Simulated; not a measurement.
TiAu: several calculations on one system

**1. A change**

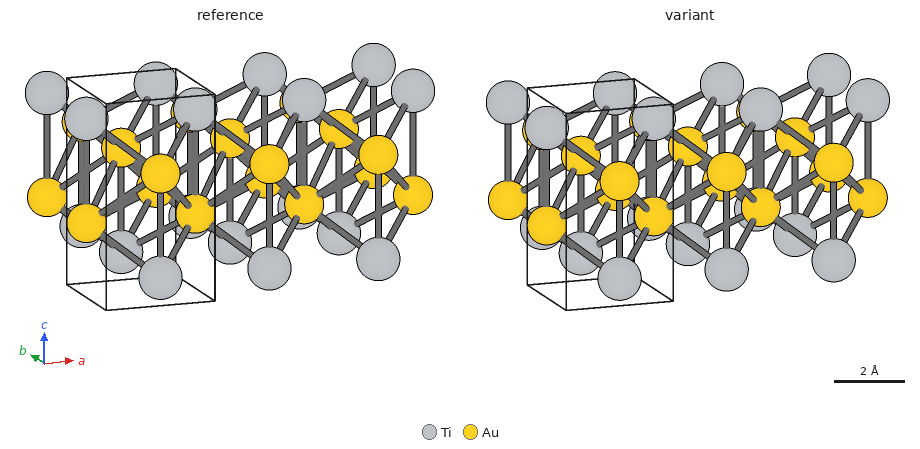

Left: a symmetric starting cell of TiAu. Right: the same structure after one change, at the same scale. Style: ball-and-stick. Shown: the cell of the calculation, repeated 3 × 2 × 1 with one cell outlined, slightly off an axis.

Method: DFT PBE, scalar-relativistic, plane waves, PAW. Set-up: plane-wave cutoff 420 eV; k-point mesh 12 × 12 × 6; occupations gaussian; smearing width 0.1 eV; no spin polarisation.

What distinguishes the right structure from the left one?

The cell is strained by −4.7 % along c and −1.7 % across it (volume −7.9 %) and atoms are displaced by up to 0.04 Å (root mean square over those that move 0.03 Å) relative to the cell. No relaxation follows. The starting cell wasn't computed here and needn't be at equilibrium, so the pressure needn't be due to the change alone.

What does the change do?

Among the bonded contacts that change: Au–Ti 3.077 → 2.880 Å, Au–Au 2.902 → 2.781 Å, Au–Ti 3.026 → 2.936 Å, Ti–Ti 2.873 → 2.813 Å. The space group stays P4/nmm (No. 129). The pressure is 18.9 GPa (not all of it need come from the change, since the unchanged cell can be under pressure at this level too). The principal stresses (compression positive) are 20.4 GPa along c and 18.2 GPa across it. The largest forces, 0.5 eV/Å, act on 2 Au atoms of the calculation's cell. The forces mostly point back along the displacements (cosine −0.94).

**2. A change**

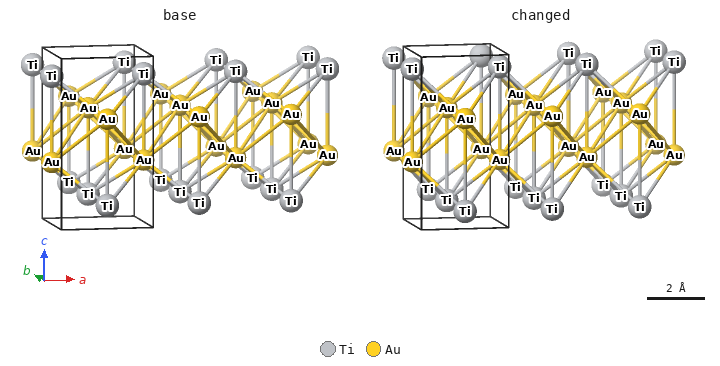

Left: a symmetric starting cell of TiAu. Right: the same structure after one change, at the same scale. Style: ball-and-stick. Shown: the cell of the calculation, repeated 3 × 2 × 1 with one cell outlined, slightly off an axis.

Theory: DFT PBE, scalar-relativistic, plane waves, PAW. (plane-wave cutoff 420 eV; k-point mesh 12 × 12 × 8; occupations gaussian; smearing width 0.1 eV; no spin polarisation)

Q: What was changed?

A: The cell is strained by +1.0 % along c and −5.0 % across it (volume −8.8 %) and atoms are displaced by up to 0.21 Å (root mean square over those that move 0.15 Å) relative to the cell. No relaxation follows. The starting cell wasn't computed here and needn't be at equilibrium, so the pressure needn't be due to the change alone.

Q: How do the computed properties respond?

A: The pressure is 20.7 GPa (not all of it need come from the change, since the unchanged cell can be under pressure at this level too). The principal stresses (compression positive) are 19.1 GPa along c and 21.6 GPa across it. The largest forces, 3.3 eV/Å, act on 2 Ti atoms of the calculation's cell. The forces point straight back along the displacements (cosine −0.99). Some distances before and after: Ti–Ti 2.873 → 2.554 Å, Au–Ti 3.077 → 3.309 Å, Au–Ti 3.026 → 2.855 Å, Au–Au 2.902 → 2.804 Å. The space group stays P4/nmm (No. 129).

**3. Distortion**

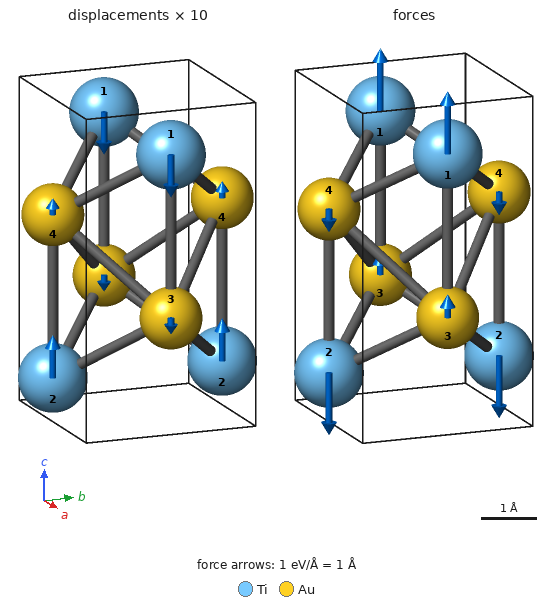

Left: a symmetric starting cell of TiAu, with blue arrows for the displacements applied to it (without the part that the change of the cell carries along). Right: the displaced structure with the computed forces. Besides, the cell is strained by +1.9 % along c and +0.4 % across it (volume +2.9 %). A ball-and-stick model of the cell of the calculation, seen slightly off an axis.

All numbers below come from an electronic-structure code, DFT PBE, scalar-relativistic, plane waves, PAW. Settings: plane-wave cutoff 420 eV; k-point mesh 12 × 12 × 8; occupations gaussian; smearing width 0.1 eV; no spin polarisation.

**Describe the distortion and the response.**

Atoms are displaced by up to 0.08 Å (root mean square over those that move 0.06 Å) relative to the cell: Au3 0.03 Å along −c, Ti2 0.08 Å along +c. No relaxation follows. The starting cell wasn't computed here and needn't be at equilibrium, so the pressure needn't be due to the change alone. Some distances before and after: Ti–Ti 2.873 → 2.997 Å, Au–Ti 3.026 → 3.135 Å, Au–Au 2.902 → 2.968 Å, Au–Ti 2.721 → 2.688 Å. The space group stays P4/nmm (No. 129). The pressure is 0.3 GPa (not all of it need come from the change, since the unchanged cell can be under pressure at this level too). The principal stresses (compression positive) are −2.4 GPa along c and 1.7 GPa across it. The largest forces, 1.2 eV/Å, act on Ti1 and Ti2; on Ti1 it points along +c. The forces point straight back along the displacements (cosine −1.00).

Run times: 3 timed runs behind this (PBE single point; inputs of 4 atoms) took 16 to 17 s of wall time each, on one thread (processor not recorded). Launch command: `dft run input.yaml --threads 1 --pin off --max-ram 1331MiB --backend cpu --events-out ev --progress --plain --runs-dir out`. The program was a development build.
